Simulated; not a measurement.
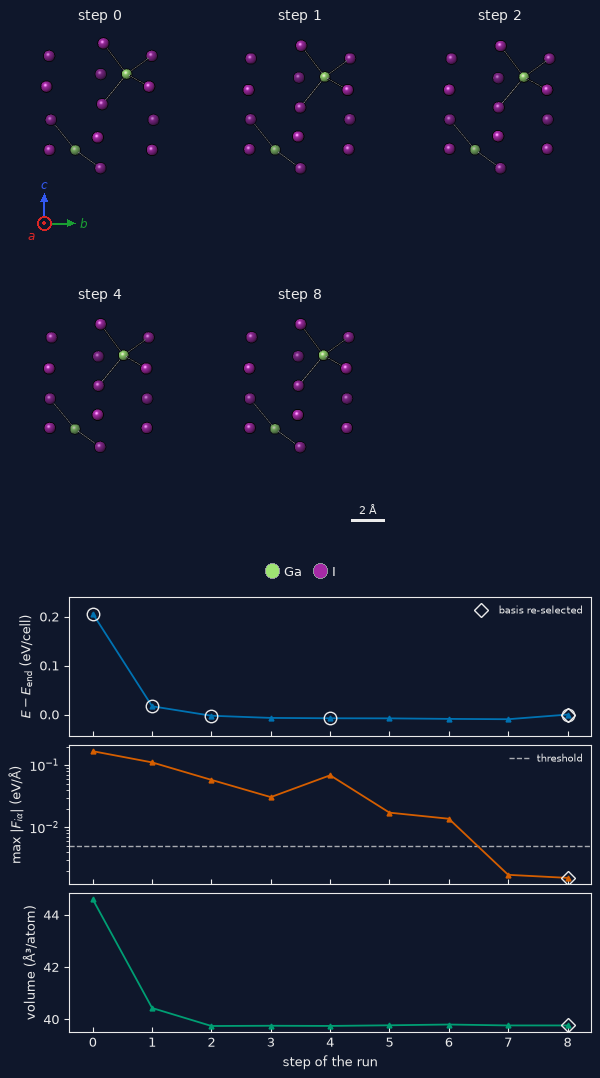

Frames of a relaxation of a crystal of GaI$_{3}$ (built on the database structure type), marked on the history of the run. Style: ball-and-stick. Shown: the atoms within 5.0 Å of the atom that moves most (axes of the cell of the calculation), along the a axis.

Theory: DFT, PBE-D3(BJ), plane waves, PAW. Set-up: plane-wave cutoff 420 eV; k-point mesh 4 × 4 × 2; occupations fermi dirac; smearing width 0.02 eV; no spin polarisation; cell and atoms relaxed; force threshold 0.005 eV/Å.

> Describe the path.

Over 7 accepted moves (8 points after the start) the energy falls by 0.206 eV per cell of the calculation. The largest force component goes from 0.17 to 0.0015 eV/Å. The pressure goes from −0.10 to 0.00 GPa. The SCF was repeated once at an unchanged geometry on a basis and grid sized afresh for the cell, which shifted the energy by 9.5 meV per cell of the calculation at most. The largest moves relative to the cell, 0.16 Å, are those of I atoms. Largest moves by element: I 0.16 Å, Ga 0.04 Å. The drawn cell changes as follows: a 9.796 → 9.547 Å (−2.5 %), b 6.304 → 5.963 Å (−5.4 %), c 12.157 → 11.724 Å (−3.6 %), β 108.1° → 107.6°; the volume changes by −10.8 %. Some distances before and after: Ga–I 2.495 → 2.515 Å, Ga–I 2.686 → 2.696 Å. The space group stays P2_1/c (No. 14). Cost: 72 s on 1 × NVIDIA H100 80GB HBM3 with 2 threads of AMD EPYC 7R13 Processor (Zen 3), with other jobs on the host, peak memory 1.4 GiB. Energy changes below include the shifts from bases selected anew. From step 0 to 1: I atoms move most (0.14 Å), volume −9.3 %, energy −0.189 eV per cell of the calculation. From step 1 to 2: I atoms move most (0.10 Å), volume −1.7 %, energy −19.4 meV per cell of the calculation. From step 2 to 4: I atoms move most (0.03 Å), energy −5.1 meV per cell of the calculation. From step 4 to 8: energy +7.5 meV per cell of the calculation.

| step | E − E(0), meV/atom | largest force component, eV/Å | pressure, GPa | volume, Å³/atom | note |
| --- | --- | --- | --- | --- | --- |
| 0 | 0.00 | 0.1684 | -0.10 | 44.594 |  |
| 1 | -11.83 | 0.1112 | -0.35 | 40.432 |  |
| 2 | -13.04 | 0.0582 | -0.07 | 39.744 |  |
| 3 | -13.32 | 0.0307 | 0.00 | 39.753 |  |
| 4 | -13.36 | 0.0690 | 0.01 | 39.746 |  |
| 5 | -13.37 | 0.0173 | 0.01 | 39.771 |  |
| 6 | -13.44 | 0.0138 | -0.01 | 39.800 |  |
| 7 | -13.48 | 0.0017 | 0.00 | 39.765 |  |
| 8 | -12.89 | 0.0015 | 0.00 | 39.765 | same geometry, new basis |
